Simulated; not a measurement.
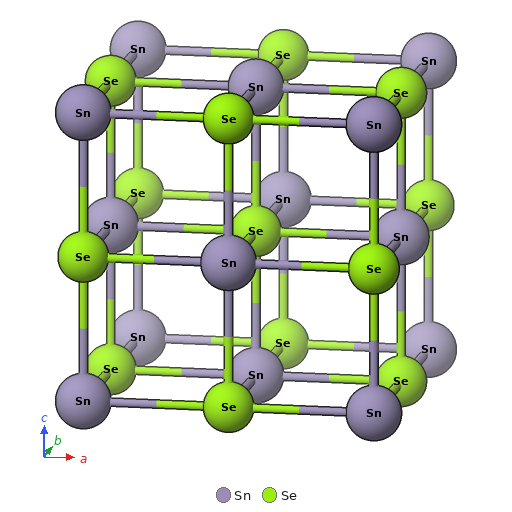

System: SnSe, space group Fm-3m (No. 225). The picture shows the conventional cell.

Structure:
```cif
data_structure
_symmetry_space_group_name_H-M 'P 1'
_symmetry_Int_Tables_number 1
_cell_length_a 4.2574
_cell_length_b 4.2574
_cell_length_c 4.2574
_cell_angle_alpha 60.000
_cell_angle_beta 60.000
_cell_angle_gamma 60.000
_cell_volume 54.57
loop_
_atom_site_label
_atom_site_type_symbol
_atom_site_fract_x
_atom_site_fract_y
_atom_site_fract_z
_atom_site_occupancy
Sn1 Sn 0.00000 0.00000 0.00000 1
Se1 Se 0.50000 0.50000 0.50000 1
```

Input of one of the runs behind the figure:
```
crystal:
  lattice:
    - [0.0, 3.0104337128, 3.0104337128]
    - [3.0104337128, 0.0, 3.0104337128]
    - [3.0104337128, 3.0104337128, 0.0]
  atoms:
    - { symbol: Sn, position: [0.0, 0.0, 0.0] }
    - { symbol: Se, position: [0.5, 0.5, 0.5] }
kpoints:
  mp_grid: { grid: [11, 11, 11] }
  band_path:
    path:
      - [0.0, 0.0, 0.0]
      - [0.5, 0.0, 0.5]
      - [0.625, 0.25, 0.625]
      - [0.375, 0.375, 0.75]
      - [0.0, 0.0, 0.0]
      - [0.5, 0.5, 0.5]
      - [0.5, 0.25, 0.75]
      - [0.5, 0.0, 0.5]
    npoints: 8
scf:
  occupations: { method: fermi_dirac, width: 0.05 }
hamiltonian:
  xc: pbesol
  pseudopotentials: { kind: paw }
output:
  forces: true
  stress: true
  eigenvalues: true
  efg: { contact_densities: true }
  populations: true
  bader: true
  dos: { projected: true, de: 0.2, e_range: [-14, 8] }
```

How it was computed, with an electronic-structure code: periodic Kohn-Sham DFT of a crystal at fixed atoms, scaled to the stated factor times the given cell; pressure positive in compression. Level: PBEsol.

method frozen-core PAW; relativity scalar; k mesh 11×11×11; occupations Fermi–Dirac; smearing width 0.05 eV; wave cutoff 420 eV; PAW set soft_2.

V(given) is 27.28 Å³/atom.

Predict the pressure against V/V(given). The V/V(given) takes the values 0.941, 0.980, 1.000, 1.020, 1.060.

The pressure falls from 1.534 GPa at V/V(given) 0.941 to −4.262 GPa at 1.060, and changes sign near 0.966. The volume at zero pressure from a fit of the pressures is 26.3 Å³/atom. The bulk modulus from that fit is 55.6 GPa.

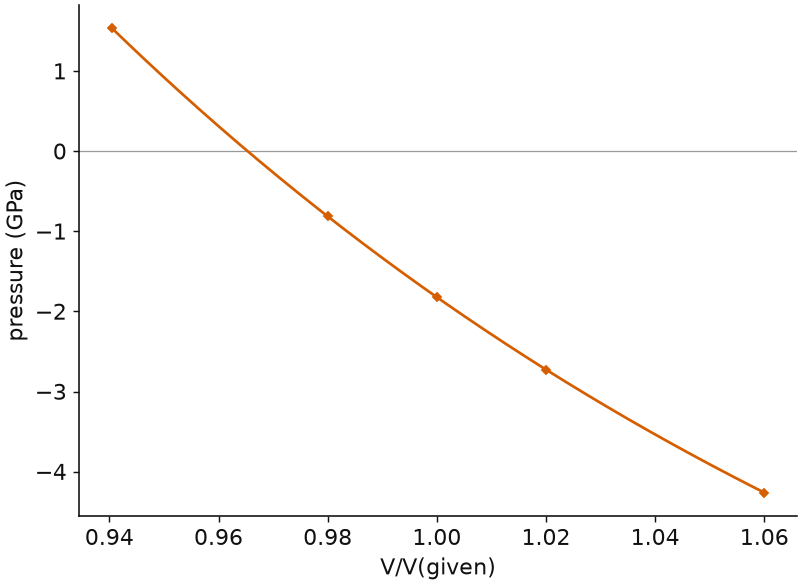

Keep in mind: PAW files made with PBE; small gap, it may come from the mesh.

Cost: 5 timed runs behind this (inputs of 2 atoms) needed 4.2 to 12 s of wall time each (median 4.3 s), on one thread (processor not recorded). The program was a development build.
